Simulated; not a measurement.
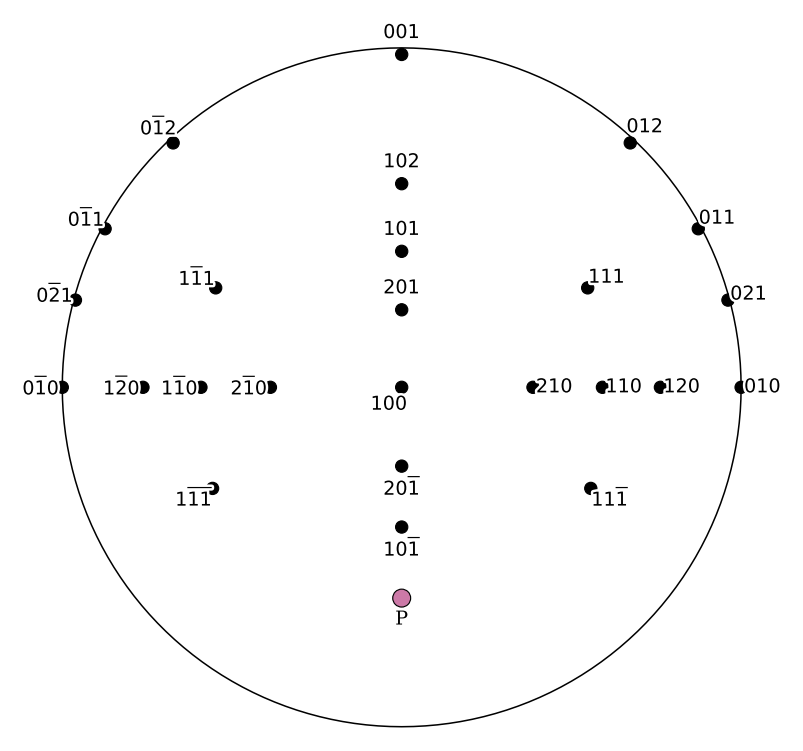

Crystal: SiC, the end point of a relaxation with DFT PBE, scalar-relativistic, plane waves, PAW. Stereographic projection of plane normals (upper hemisphere) centred on (1 0 0). Symmetry computed with spglib at a tolerance of 0.002 Å; standard conventional cell.

a = 5.390 Å, b = 2.962 Å, c = 5.541 Å, α = 90.00°, β = 91.12°, γ = 90.00°.

Index the pole marked P.

Answer. P is (1 0 −2), 63.7° from the centre.

What is the angle between the normals of (1 0 −1) and (1 −1 1), and what are their d_hkl = 1/|g|?

Answer. 89.0°; d = 3.901 Å and 2.342 Å.

Cost: the PBE cell relaxation behind this took 8.7 min (wall time) on one thread of Intel Xeon Platinum 8375C (Ice Lake). Shared host; development build.
